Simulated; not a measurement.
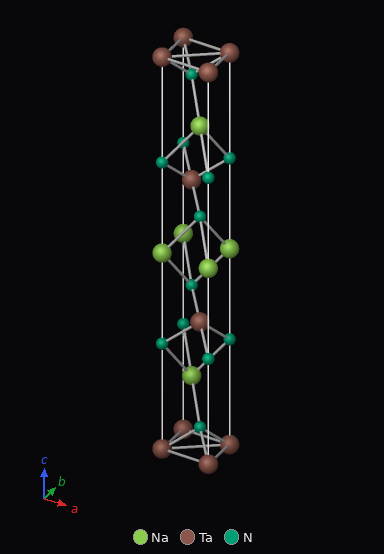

Crystal structure, ball-and-stick style, seen from a general direction. The outline marks the conventional unit cell.

Which compound is drawn?

Answer. NaTaN$_{2}$. The cell holds 3 Na, 3 Ta, 6 N, counting shared atoms by their share.

Which of the 230 space groups is it?

Answer. R-3m (No. 166), with Na on 3b, Ta on 3a and N on 6c.

How do the bonded atoms link up through the crystal?

Answer. With all bonds counted the structure is a three-dimensional framework. Leaving out the bonds to Na, what remains is TaN2 layers parallel to (001).

Starting structure: a structure listed in the Materials Project. The cell was then strained or its atoms displaced on purpose. It went into a calculation with the program.

The PBEsol single point behind this (4 atoms in its input) needed 13 s (wall time) on one thread (processor not recorded). The program was a development build.
